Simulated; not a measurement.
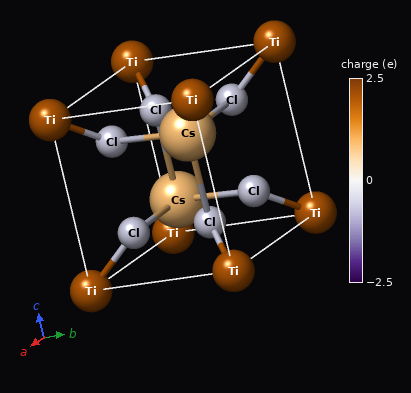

The crystal in a ball-and-stick representation, seen slightly off an axis. Thin lines show the simulation cell, with boundary atoms drawn in all their periodic places. The atoms of this Cs2TiCl6 cell are coloured by their Bader charge.

Method used: DFT, PAW plane waves, PBE. It ran with a 420 eV plane-wave basis, a 5×5×5 mesh of k-points, Fermi-Dirac smearing of 0.1 eV, no spin polarisation.

Which element is the most positive, and which the most negative?

Most positive: Ti; most negative: Cl. Charges: about Cs +0.9 e; Ti +2.0 e; Cl -0.6 e.

Its origin is a structure as deposited in the Crystallography Open Database, scaled to 97.0 % of the listed volume. The atoms were relaxed in a fixed cell with DFT, PAW plane waves, PBE.

Timing: the run behind this (9 atoms in its input) took 40 s of wall time on 2 threads of Arm Neoverse V1. The host was shared, and the program was a development build.
